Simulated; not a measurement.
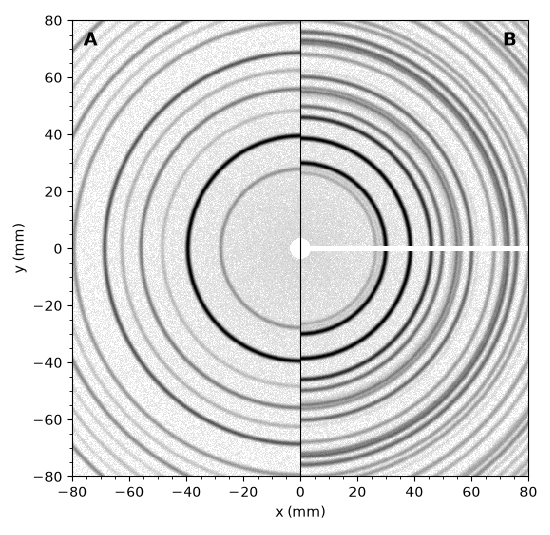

Simulated X-ray powder rings on a flat area detector normal to the beam: λ = 0.1665 Å, sample-to-detector distance 500 mm, axes in mm from the beam centre, beam polarised horizontally, for a fine-grained powder without texture. Kinematic intensities with B = 0.5 Å² for all atoms, without absorption; brightness goes as intensity to the power 0.4, clipped at the top, with counting noise. Reflections closer than the ring width show as one ring. The left and right halves show two different samples, each scaled to its strongest ring.

Structure 1:
```cif
data_structure
_symmetry_space_group_name_H-M 'P6_3/mmc'
_symmetry_Int_Tables_number 194
_cell_length_a 3.6360
_cell_length_b 3.6360
_cell_length_c 5.9460
_cell_angle_alpha 90.000
_cell_angle_beta 90.000
_cell_angle_gamma 120.000
_cell_volume 68.08
loop_
_atom_site_label
_atom_site_type_symbol
_atom_site_symmetry_multiplicity
_atom_site_Wyckoff_symbol
_atom_site_fract_x
_atom_site_fract_y
_atom_site_fract_z
_atom_site_occupancy
Fe1 Fe 2 a 0.00000 0.00000 0.50000 1
Se1 Se 2 d 0.33333 0.66667 0.75000 1
```

Structure 2:
```cif
data_structure
_symmetry_space_group_name_H-M 'Pm-3m'
_symmetry_Int_Tables_number 221
_cell_length_a 2.9930
_cell_length_b 2.9930
_cell_length_c 2.9930
_cell_angle_alpha 90.000
_cell_angle_beta 90.000
_cell_angle_gamma 90.000
_cell_volume 26.81
loop_
_atom_site_label
_atom_site_type_symbol
_atom_site_symmetry_multiplicity
_atom_site_Wyckoff_symbol
_atom_site_fract_x
_atom_site_fract_y
_atom_site_fract_z
_atom_site_occupancy
Rh1 Rh 1 b 0.50000 0.50000 0.50000 1
Fe1 Fe 1 a 0.00000 0.00000 0.00000 1
```

All cells are input geometries of electronic-structure calculations (not necessarily at equilibrium).

Question: Which structure gives which half?

Answer: Half A is structure 2 (FeRh): 100 at 27.8 mm (d = 2.99 Å), 110 at 39.4 mm (d = 2.12 Å), 111 at 48.3 mm (d = 1.728 Å), 200 at 55.9 mm (d = 1.496 Å).
Half B is structure 1 (FeSe): 100 at 26.5 mm (d = 3.15 Å), 101 at 30.0 mm (d = 2.78 Å), 102 at 38.6 mm (d = 2.16 Å), 110 at 45.9 mm (d = 1.818 Å).

Cost: of two timed runs behind this (inputs of 2 to 8 atoms), the shorter took 8.1 s of wall time and the longer 12 s, on 2 to 4 threads (processor not recorded). The program was a development build.
